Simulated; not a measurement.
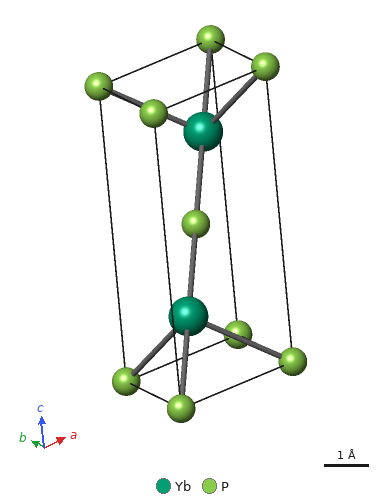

Structure drawing (ball-and-stick), viewed slightly off an axis. The lines enclose the cell (the run's own, in a reduced setting); boundary atoms appear with their images.

```cif
data_structure
_symmetry_space_group_name_H-M 'P 1'
_symmetry_Int_Tables_number 1
_cell_length_a 3.9771
_cell_length_b 3.9771
_cell_length_c 6.8886
_cell_angle_alpha 73.221
_cell_angle_beta 73.221
_cell_angle_gamma 60.000
_cell_volume 88.97
loop_
_atom_site_label
_atom_site_type_symbol
_atom_site_fract_x
_atom_site_fract_y
_atom_site_fract_z
_atom_site_occupancy
Yb1 Yb 0.75000 0.75000 0.75000 1
Yb2 Yb 0.25000 0.25000 0.25000 1
P1 P 0.00000 0.00000 0.00000 1
P2 P 0.50000 0.50000 0.50000 1
```

The calculation used DFT, PAW plane waves, r2SCAN+U, with a basis cut at 500 eV, k-points about 0.31 Å⁻¹ apart, Fermi-Dirac smearing of 0.1 eV, U_eff = 5.83 eV on Yb f, collinear spins.

Which sites are magnetic, and in what arrangement?

Answer. In the lowest state found: ferromagnetic (within this cell). Site moments: 2 Yb +1.0 μB. The net spin moment of the whole cell is 2.0 μB.

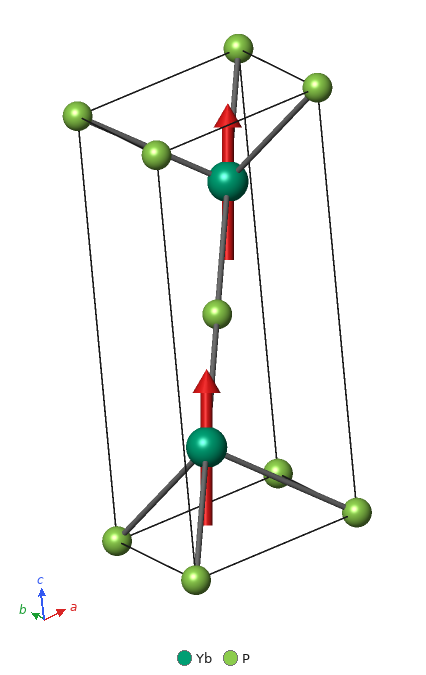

Arrows are the site magnetic moments above 0.25 μB (those induced on non-metal atoms are left out); longer means larger, and red and blue are up and down (without spin-orbit coupling the axis itself is arbitrary).

Provenance: a structure as deposited in the Crystallography Open Database, scaled to 104.0 % of the listed volume; not relaxed. A calculation with the program used it as input.

The run behind this (4 atoms in its input) needed 7.1 min of wall time on one thread (processor not recorded). The program was a development build.
